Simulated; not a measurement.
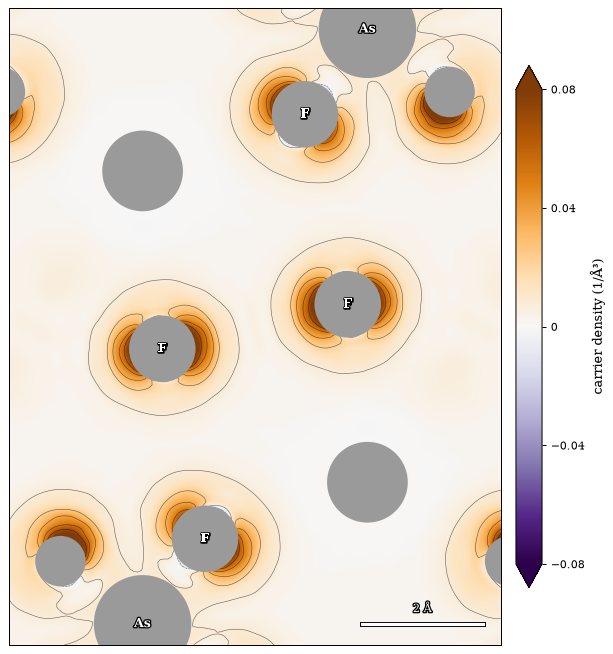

*RbAsF6. Where the hole sits when 0.25 electron is taken from the 8-atom cell of the calculation (uniform compensating background, atoms fixed); the change of density for each carrier, counted positive where the carrier is: a map on the (101̄) plane of the conventional cell, with grey discs over the atomic cores. Cores are masked to 1.0 Å (Rb), 0.8 Å (As) and 0.6 Å (F).*

Space group R-3. The cell comes from a database of computed structures, not from a measurement.

Theory: DFT r2SCAN, scalar-relativistic, plane waves, PAW.

In a PAW calculation such maps are meaningful between the atoms, not at the nuclei.

Question: On which atoms does the carrier sit?

Answer: Summed over atomic cells sized by the Bader volumes, the hole divides as F about 95 %, Rb little and As little; the most favoured element is F, which fills 75 % of the volume.
Over the whole cell, outside the cores, it is densest at the edge of the masked core of F.
The counter-flow of charge adds up to under 0.1 e for each carrier.
These are shares of the net change, screening included; the states that take the carrier can be more concentrated.

Of two timed runs behind this (inputs of 8 atoms), the shorter took 67 s of wall time and the longer 68 s, on 2 threads of Arm Neoverse N1. Launch command: `dft run input.yaml --threads 2 --pin off --max-ram 4096MiB --backend cpu --events-out ev --progress --plain --runs-dir out`. The hosts were shared, and the program was a development build.
